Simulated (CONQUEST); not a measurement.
## Energy of Be2C along an even scaling of the cell

System: Be2C (6 atoms in the cell).
Method: Kohn-Sham DFT of a periodic cell, PBEsol, PseudoDojo NC PBEsol, no spin polarisation (CONQUEST 1.3).

The 7 runs differ only in the geometry, by an even scaling of the cell at fixed fractional positions. The structure derives from an entry of the Crystallography Open Database.

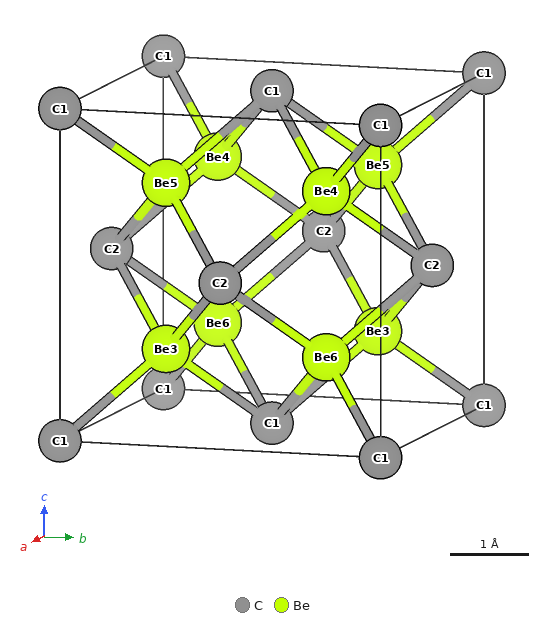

Figure 1. The structure of run 4 (ball-and-stick view of the cell 2 times as large as that of the calculation, set on its symmetry axes, seen slightly off an axis; atoms are numbered from 1 in the order of the input). An atom can appear more than once, as a periodic image.

## Input of run 4
```
IO.Title Be2C
IO.Coordinates coords.dat
IO.FractionalAtomicCoords T
IO.Iprint 2
IO.Iprint_init 1
General.NumberOfSpecies 2
General.PseudopotentialType hamann
AtomMove.TypeOfRun static
AtomMove.FullStress T
Grid.PointsAlongX 32
Grid.PointsAlongY 32
Grid.PointsAlongZ 48
DM.SolutionMethod diagon
Diag.MPMesh T
Diag.GammaCentred T
Diag.MPMeshX 9
Diag.MPMeshY 9
Diag.MPMeshZ 6
Diag.kT 0.00183747
minE.SCTolerance 1e-6
SC.MaxIters 100
IO.AtomChargeOutput T
%block ChemicalSpeciesLabel
1 12.010 C
2 9.010 Be
%endblock
```

Command:
```bash
OMP_NUM_THREADS=1 Conquest
```

Lattice vectors (Å) and fractional positions of run 4:
```
   3.061772    0.000000    0.000000
   0.000000    3.061772    0.000000
   0.000000    0.000000    4.330000
C   0.000000  0.000000  0.000000
C   0.500000  0.500000  0.500000
Be  0.000000  0.500000  0.250000
Be  0.500000  0.000000  0.750000
Be  0.000000  0.500000  0.750000
Be  0.500000  0.000000  0.250000
```

Run 2 has the same physical settings and fractional positions; its lattice vectors (Å) are:
```
   3.020392    0.000000    0.000000
   0.000000    3.020392    0.000000
   0.000000    0.000000    4.271479
```

## Results, with one run withheld

| run | volume per atom (Å³) | free energy per atom, from the lowest run given (meV) | pressure (GPa) | gap on the mesh (eV) |
| --- | --- | --- | --- | --- |
| 1 | 6.359 | 21.20 | 15.46 | 1.23 |
| 2 | 6.495 | ? | ? | ? |
| 3 | 6.630 | 2.83 | 5.72 | 1.20 |
| 4 | 6.765 | 0.00 | 0.95 | 1.18 |
| 5 | 6.901 | 0.99 | −3.12 | 1.17 |
| 6 | 7.036 | 5.33 | −6.84 | 1.15 |
| 7 | 7.171 | 12.18 | −9.68 | 1.13 |

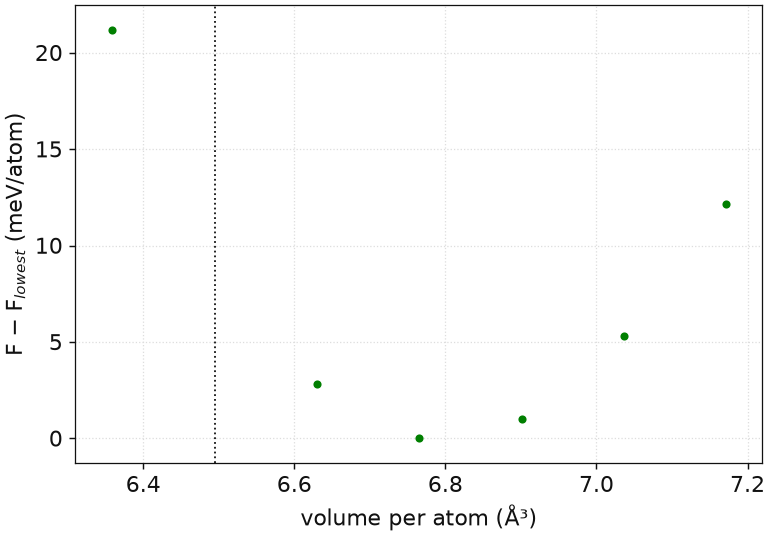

Figure 2. Free energy per atom of the runs given; the dotted line marks run 2.

Fit the runs given and predict run 2.

A cubic polynomial in V^(−2/3) (the Birch–Murnaghan form), fitted to the 6 runs given, misses them by at most 0.11 meV per atom. With x = V^(−2/3) − 0.27857 Å⁻², it reads F = −0.01053 − 46.558 x + 1.2951e+05 x² + 3.2575e+05 x³ (meV per atom). At run 2 it gives 9.59 meV per atom, and the run itself gives 10.03. The slope of the fit gives a pressure −dF/dV of 10.77 GPa there, and the run prints 11.22 GPa. The two needn't agree exactly: the fit is approximate, and the printed stress carries an error of its own. The fit has its minimum at 6.795 Å³ per atom, where V d²F/dV² gives 211 GPa: the bulk modulus at this level, since symmetry fixes the shape and the positions. The gap on the mesh goes, without turning, from 1.23 eV in run 1 to 1.13 eV in run 7; run 2 has 1.21 eV. These are gaps of this functional on this mesh, which can miss the band edges; they aren't the measured gap.

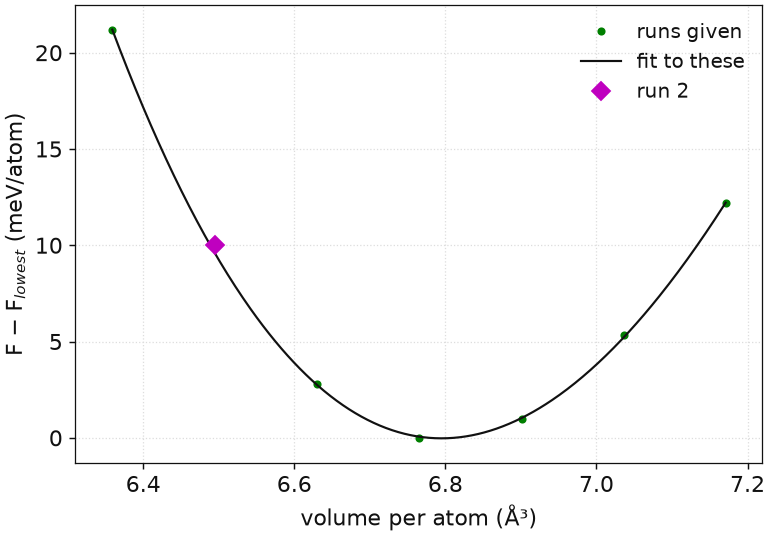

Figure 3. The fit and the withheld run.

## Some lines of the output (run 2)
```
[...]
      Using Fermi-Dirac smearing
          Free Energy (E-TS)               :       -67.613321445462418 Ha
          DFT Total Energy                 :       -67.447173453393177 Ha
          Free Energy (E-TS)               :       -67.544053685793102 Ha
          DFT Total Energy                 :       -67.537221155813626 Ha
          DFT Total Energy                 :       -67.540567508070993 Ha
          DFT Total Energy                 :       -67.540575598010548 Ha
          DFT Total Energy                 :       -67.540576279806857 Ha
          DFT Total Energy                 :       -67.540576338573487 Ha
      |* DFT total energy        =       -67.540576338573487 Ha
    force: Average pressure:     11.22090922 GPa
```

Notes: With a small basis of atomic orbitals these values can differ much from converged plane-wave results.

Timing: 7 timed runs behind this (PBEsol equation of state) took 72 to 82 s of wall time each (median 73 s), on one thread of Intel Xeon 6975P-C (Granite Rapids). The hosts were shared with other jobs.
